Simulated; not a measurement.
System: HfN.

The calculation's input:

```
crystal:
  lattice:
    - [3.0658716673, 0.0, 0.0]
    - [-1.5329358336, 2.6551227486, 0.0]
    - [0.0, 0.0, 5.2968460767]
  atoms:
    - { symbol: Hf, position: [0.6666666667, 0.3333333333, 0.75] }
    - { symbol: Hf, position: [0.3333333333, 0.6666666667, 0.25] }
    - { symbol: "N", position: [0.0, 0.0, 0.0] }
    - { symbol: "N", position: [0.0, 0.0, 0.5] }
basis:
  ecutwfc: 420
kpoints:
  mp_grid: { grid: [15, 15, 8] }
hamiltonian:
  xc: lda
scf:
  occupations: { method: fermi_dirac, width: 0.15 }
output:
  forces: true
  stress: true
  eigenvalues: true
  write_density: true
  write_potential: true
  elf: true
  volumetric_format: npy
relax:
  adjacent_minimum: "off"
  f_tol: 0.001
  max_steps: 60
  cell: { stress_tol: 0.02, p_target: 22.0 }
```

Command:

```sh
dft run input.yaml --threads 1 --pin off --max-ram 1228MiB --backend cpu --events-out ev --progress --plain --runs-dir out
```

Below, planes, directions and counts refer to the conventional cell (a = 3.03 Å, b = 3.03 Å, c = 5.24 Å, α = 90.00°, β = 90.00°, γ = 120.00°).

The fields are those of the relaxed geometry.

Space group P6₃/mmc; a cell that goes back to a database of computed crystals (as listed there, or changed since), not necessarily the ambient phase; computed pressure about 22 GPa in this cell.

These are results of DFT LDA, scalar-relativistic, plane waves, PAW, not measurements.

### What will maps of the valence pseudo-density and electron localisation function show?

Hf–N (2.19 Å): ρ at the midpoint is about 0.63 e/Å³; the ELF peaks at about 0.80 in the valence shell of N, 0.7 Å from its nucleus, and drops to about 0.20 between the two atoms: no localised pair shows between them.
Hf–Hf (3.15 Å): the density is about 0.2 e/Å³ at the midpoint; the ELF is about 0.10 at the midpoint (no shared electron pair shows on this line).

### Does the calculation give a band gap?

It is gapless in this calculation (a metal or semimetal).

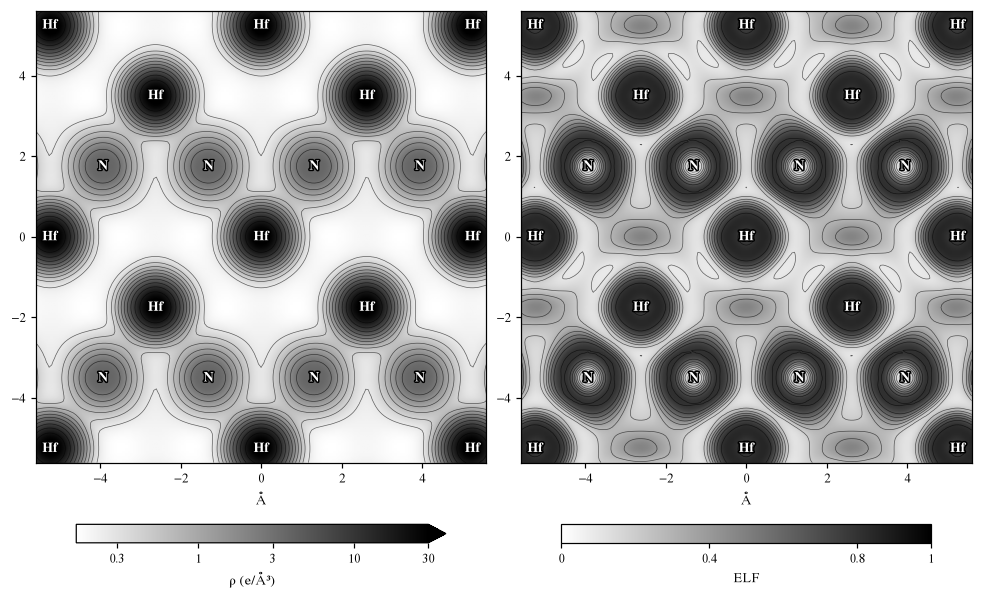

Computed valence pseudo-density and electron localisation function on the (110) plane of the conventional cell, in this order. 

The density is the valence pseudo-density of a PAW calculation; it isn't the true density close to the nuclei.

The LDA cell relaxation behind this (4 atoms in its input) took 3.5 min on one thread of Arm Neoverse N1, with a peak memory of 0.51 GiB. The host was shared with other jobs. The program was a development build.
